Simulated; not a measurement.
ZrO2. A set of calculations on one system.

Space group Fm-3m; the calculation finds a residual pressure of about 7 GPa at this fixed cell. This isn't the usual form at ambient conditions.

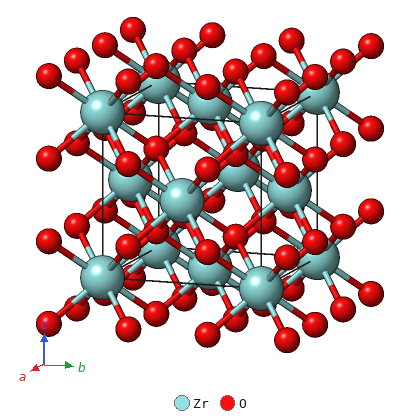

The conventional cell.

```
Zr O
1.0
     5.07000    0.00000    0.00000
     0.00000    5.07000    0.00000
     0.00000    0.00000    5.07000
Zr O
4 8
Direct
  0.00000 0.00000 0.00000
  0.50000 0.50000 0.00000
  0.50000 0.00000 0.50000
  0.00000 0.50000 0.50000
  0.25000 0.25000 0.25000
  0.75000 0.75000 0.25000
  0.75000 0.25000 0.75000
  0.25000 0.75000 0.75000
  0.75000 0.25000 0.25000
  0.25000 0.75000 0.25000
  0.25000 0.25000 0.75000
  0.75000 0.75000 0.75000
```

The calculation used an electronic-structure code, DFT PBE, scalar-relativistic, plane waves, PAW.

Core electrons are frozen (PAW), so the maps are meaningful between the atoms, not at the nuclei.

## 1. Bonding charge

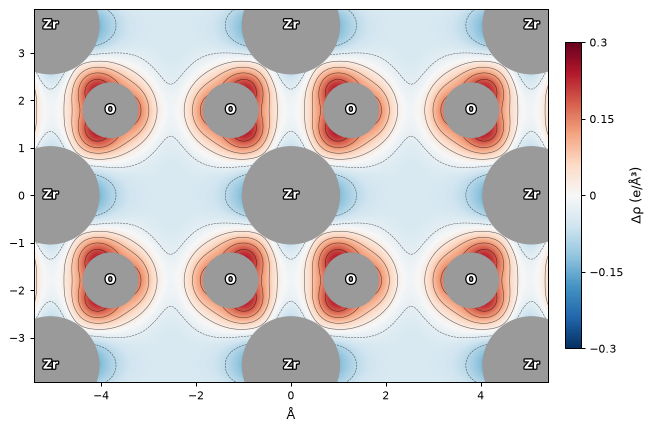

*Bonding charge density, ρ(crystal) − Σ ρ(neutral atoms): a map on the (011) plane of the conventional cell, with grey discs over the atomic cores. Cores are masked to 1.0 Å (Zr) and 0.6 Å (O).*

Where does charge go when the atoms form this crystal?

Answer. O–Zr (2.20 Å): Δρ is +0.04 e/Å³ at the midpoint (close to a masked core, so read it with care).
Zr–Zr (3.59 Å): Δρ is −0.009 e/Å³ at the midpoint.
Over the whole cell, outside the masked cores, the largest gain lies at the edge of the masked core of O, and the largest loss lies at the edge of the masked core of Zr.
In all about 0.32 e an atom is rearranged against the free atoms.
Bader charges: Zr +2.63 and O −1.31 e.

## 2. Change of volume

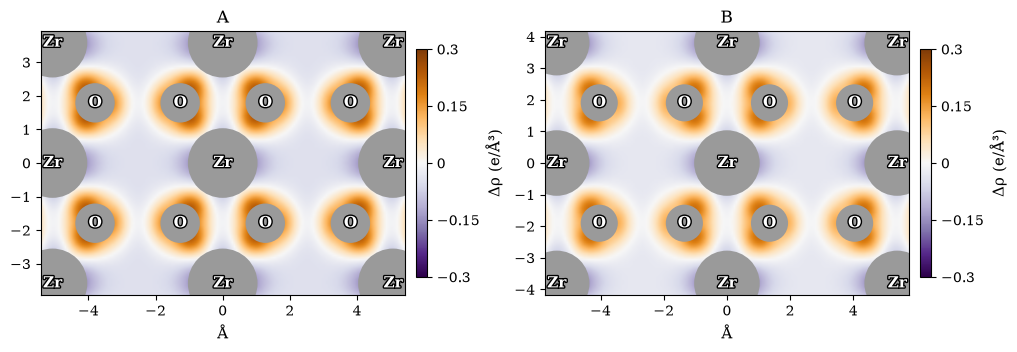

ZrO2: deformation density on the (110) plane of the conventional cell at two volumes, with the same fractional coordinates and one colour scale. Grey discs cover the cores.

How do the two volumes compare, and how does the bonding charge respond?

Answer. B is the larger cell: B has 120 % of the volume of A.
The pressure is 7 GPa in A and −26 GPa in B.
Bader charges in A: Zr +2.63 and O −1.31 e; in B: Zr +2.62 and O −1.31 e.
The rearranged charge is 0.32 e an atom in A and 0.32 e in B.

## 3. Moving an atom

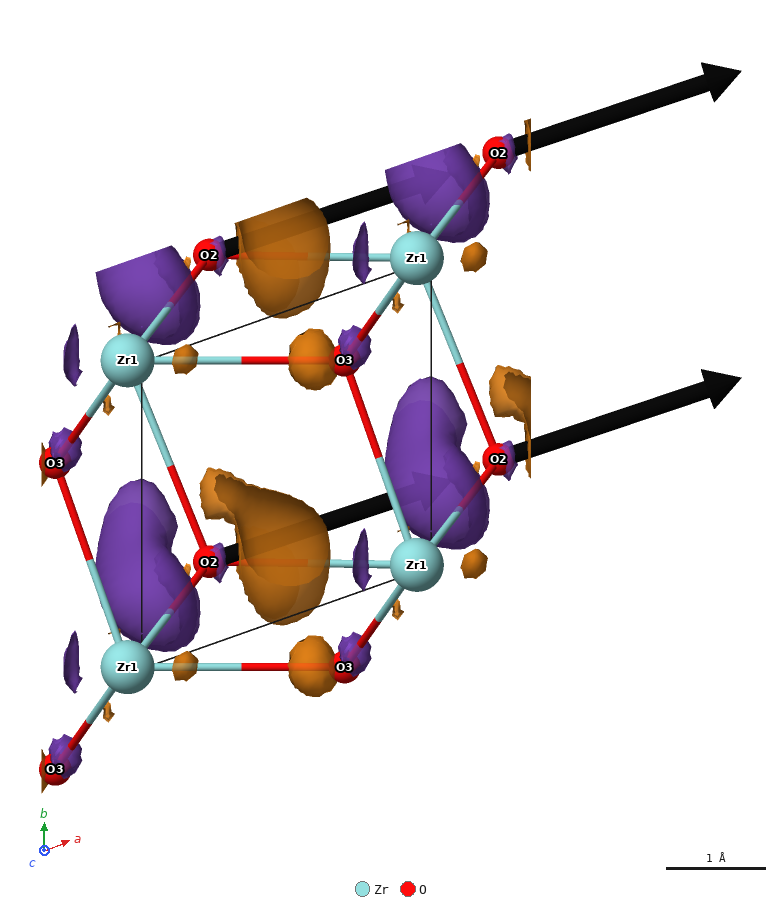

O2 was moved by 0.10 Å along [2 0 −1] in the axes of the cell drawn (arrow, not to scale). Change of the density less the rigid motion of the neutral atom's own density: orange surfaces at +0.015 and purple ones at −0.015 e/Å³, in the cell of the calculation (origin moved) seen along the c axis.

Describe the electronic response.

Answer. About 0.09 e is rearranged in the cell. Outside the cores the largest gain lies at the edge of the masked core of O, and the largest loss, 0.04 e/Å³, lies 0.8 Å from an oxygen nucleus and 1.5 Å from a zirconium one.

What restoring force does the calculation give for this move?

Answer. The force on it changes by 1.22 eV/Å along the move, against it: a stiffness of about 12 eV/Å² for this sublattice shift.

## 4. Holes and electrons

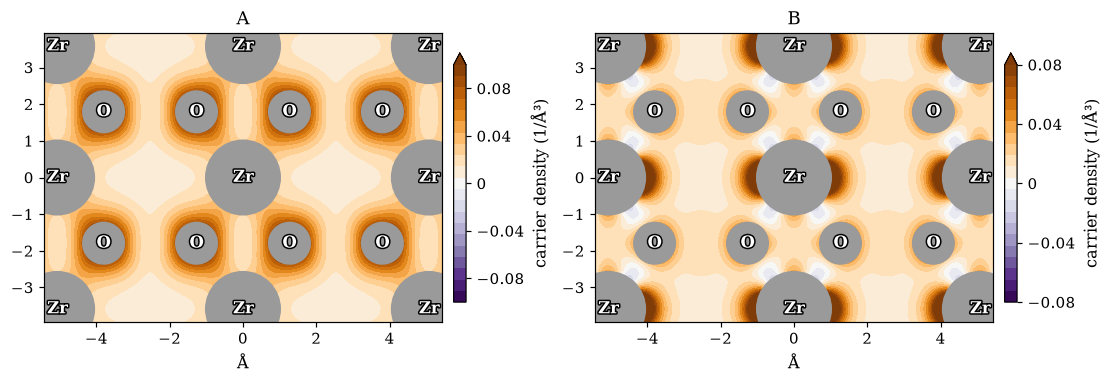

ZrO2, doped once with holes and once with electrons (0.2 e in the calculation's cell of 3 atoms, uniform background, atoms fixed). Each panel shows the carrier's density (positive where it sits) on the (110) plane of the conventional cell; grey discs cover the cores. Cores are masked to 1.0 Å (Zr) and 0.6 Å (O). This is very heavy doping.

Which panel shows the hole and which the electron?

Answer. A is the hole: outside the cores it is densest at the edge of the masked core of O; it divides as O about 80 % and Zr about 20 %. B is the electron: outside the cores it is densest at the edge of the masked core of Zr; it divides as Zr about 50 % and O about 50 %. Shares are sums over atomic cells sized by the Bader volumes, which fill 30 % (Zr) and 70 % (O) of the cell, so only an excess over these marks a preference; they are shares of the net change, screening included, and the band-edge orbitals themselves can be more concentrated.

## 5. Putting it together

Charge passes from Zr (Pauling electronegativity 1.33) to O (3.44), the direction that the scale predicts; the Bader charges fall short of whole formal charges, as they usually do. The two pressures give a mean stiffness −ΔP/Δln V of about 182 GPa over this range, with the atoms held at their fractional positions.

Run times: 12 s (base cell), 14 s (scaled cell), 39 s (moved atom), 13 s (hole) and 16 s (electron), on 2 threads of Intel(R) Xeon(R) Platinum 8259CL CPU @ 2.50GHz (Skylake/Cascade Lake) (shared host).
